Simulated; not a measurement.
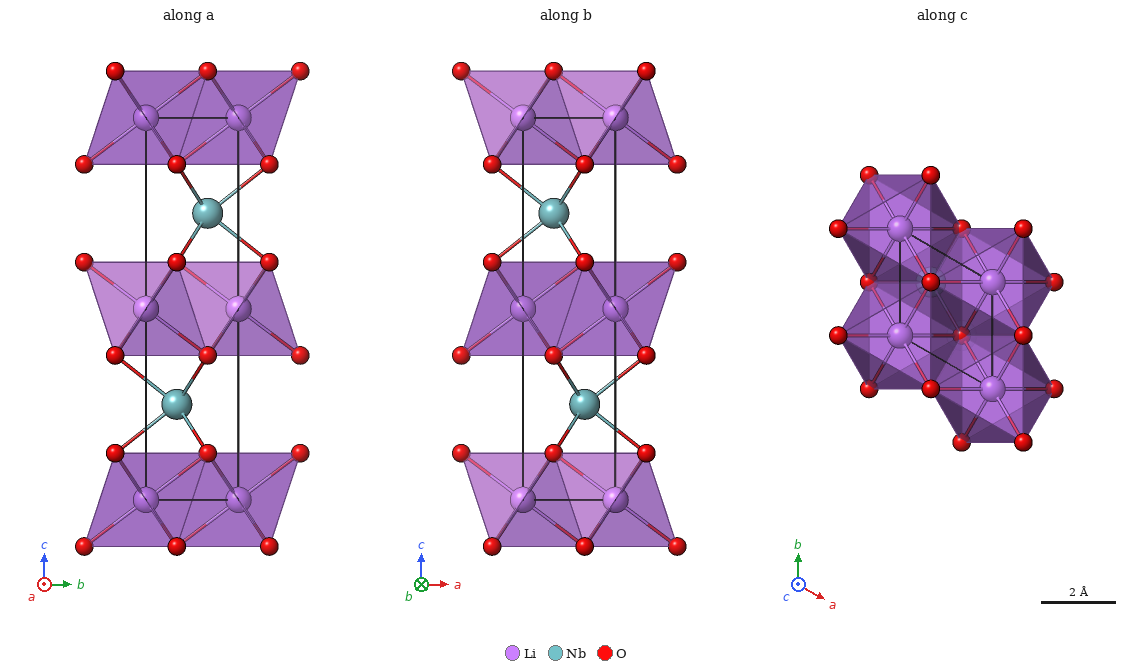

The figure gives a polyhedral picture of the atoms, viewed along the a axis, along the b axis and along the c axis. One conventional unit cell is framed, with atoms on its boundary repeated. A few atoms beyond the faces are included.

Size of the cell: a = 2.891 Å, b = 2.891 Å, c = 10.336 Å, α = 90.00°, β = 90.00°, γ = 120.00°.

The composition is LiNbO₂.

Q: Which space group does it belong to?

A: P6_3/mmc (No. 194), with Li on 2a, Nb on 2d and O on 4f.

Q: Describe the environment of the Li atoms.

A: Each Li has six O in an octahedral arrangement at about 2.1 Å.

Q: How far does the bonding extend?

A: With all bonds counted the structure is a three-dimensional framework. Leaving out the bonds to Li, what remains is NbO2 layers parallel to (001).

Q: Which coordination polyhedra are shown, and how do they join?

A: The polyhedra are LiO6 octahedra; they share edges.

It derives from a structure as deposited in the Crystallography Open Database. It was relaxed with DFT r2SCAN, scalar-relativistic, plane waves, PAW under a constraint or pressure on the cell, so some stress remains.

Timing: the run behind this (8 atoms in its input) needed 91 s (wall time) on 2 threads of Intel Xeon at 2.5 GHz (Skylake/Cascade Lake), with a peak memory of 0.7 GiB. Launch command: `dft run input.yaml --threads 2 --pin off --max-ram 5120MiB --backend cpu --events-out ev --progress --plain --runs-dir out`. The host was shared, and the program was a development build.
